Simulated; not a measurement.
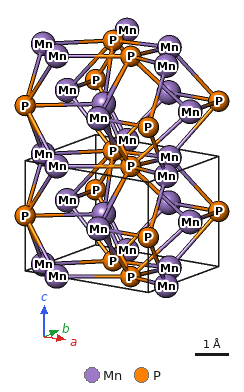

A crystal of Mn₂P (built on the database_189 type) (coarse preliminary run), before the relaxation. A ball-and-stick model of the cell of the calculation, repeated 1 × 1 × 2 with one cell outlined, seen slightly off an axis.

Case: structure reported for this formula (P-62m, No. 189).

All numbers below come from DFT PBE, scalar-relativistic, plane waves, PAW.

Input
```yaml
crystal:
  lattice:
    - [6.074000735, 0.0, 0.0]
    - [-3.0370003675, 5.2602389391, 0.0]
    - [0.0, 0.0, 3.454]
  atoms:
    - { symbol: Mn, position: [0.5943, 0.0, 0.5], spin: 3.07 }
    - { symbol: Mn, position: [0.4057, 0.4057, 0.5], spin: 3.07 }
    - { symbol: Mn, position: [0.0, 0.5943, 0.5], spin: 3.07 }
    - { symbol: Mn, position: [0.2546, 0.0, 0.0], spin: 1.69 }
    - { symbol: Mn, position: [0.7454, 0.7454, 0.0], spin: 1.69 }
    - { symbol: Mn, position: [0.0, 0.2546, 0.0], spin: 1.69 }
    - { symbol: P, position: [0.0, 0.0, 0.5] }
    - { symbol: P, position: [0.3333333333, 0.6666666667, 0.0] }
    - { symbol: P, position: [0.6666666667, 0.3333333333, 0.0] }
basis:
  ecutwfc: 420
kpoints:
  mp_grid: { grid: [3, 3, 6] }
hamiltonian:
  xc: pbe
scf:
  occupations: { method: gaussian, width: 0.1 }
  lower_state_search: "off"
output:
  forces: true
  stress: true
  eigenvalues: true
  populations: true
magnetization:
  spin_polarized: true
relax:
  adjacent_minimum: "off"
  f_tol: 0.04
  max_steps: 70
  cell: { stress_tol: 0.4 }
```

Run as
```bash
dft run input.yaml --threads 1 --pin off --max-ram 2560MiB --backend cpu --events-out ev --progress --plain --runs-dir out
```

Predict the outcome.

The largest moves relative to the cell, 0.037 Å, are those of Mn1, Mn2 and Mn3. Mn2 goes along [−1 −1 0]. P stays in place. Cell: a = b 6.074 → 6.072 Å (0.0 %), c 3.454 → 3.260 Å (−5.6 %). Volume −5.7 %. Some distances before and after: Mn1–Mn5 2.763 → 2.681 Å, Mn4–P7 2.318 → 2.253 Å, Mn1–P8 2.527 → 2.470 Å, Mn1–Mn4 2.691 → 2.650 Å. Bond angles that change, for instance: P8–Mn3–P8 86.2° → 82.6°, P7–Mn5–P7 96.3° → 92.7°, P8–Mn3–P9 87.9° → 90.4°. The space group stays P-62m (No. 189). Over 3 accepted moves (5 points after the start) the energy falls by 38.3 meV per atom. The largest force component goes from 0.11 to 0.0016 eV/Å. The pressure goes from −7.49 to 0.05 GPa. The line search rejected the trial step at point 2 of the run, counted from 0. At 1 point the geometry stayed and the basis and grid were re-selected for the new cell (energy shift of 0.2 meV per atom at most each time). The run may lie on a higher electronic state than the lowest, so the end point isn't shown to be the ground-state structure.

History of the run:

| step | E − E(0), meV/atom | largest force component, eV/Å | pressure, GPa | volume, Å³/atom | note |
| --- | --- | --- | --- | --- | --- |
| 0 | 0.00 | 0.1123 | -7.49 | 12.262 |  |
| 1 | -29.98 | 0.3670 | -5.12 | 11.897 |  |
| 2 | -25.67 | 0.3728 | 7.71 | 11.160 | rejected |
| 3 | -38.38 | 0.0546 | -0.45 | 11.594 |  |
| 4 | -38.48 | 0.0016 | 0.05 | 11.564 |  |
| 5 | -38.26 | 0.0016 | 0.05 | 11.564 | same geometry, new basis |

After the run, drawn alike:

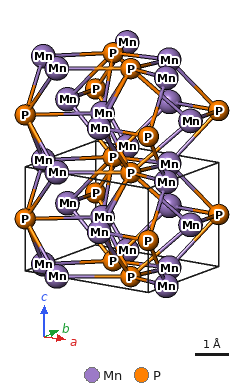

Timing: the PBE cell relaxation behind this (9 atoms in its input) took 81 s of wall time on one thread of AMD EPYC 9R45 (Zen 5), with a peak memory of 0.51 GiB. The host was shared with other jobs. The program was a development build.
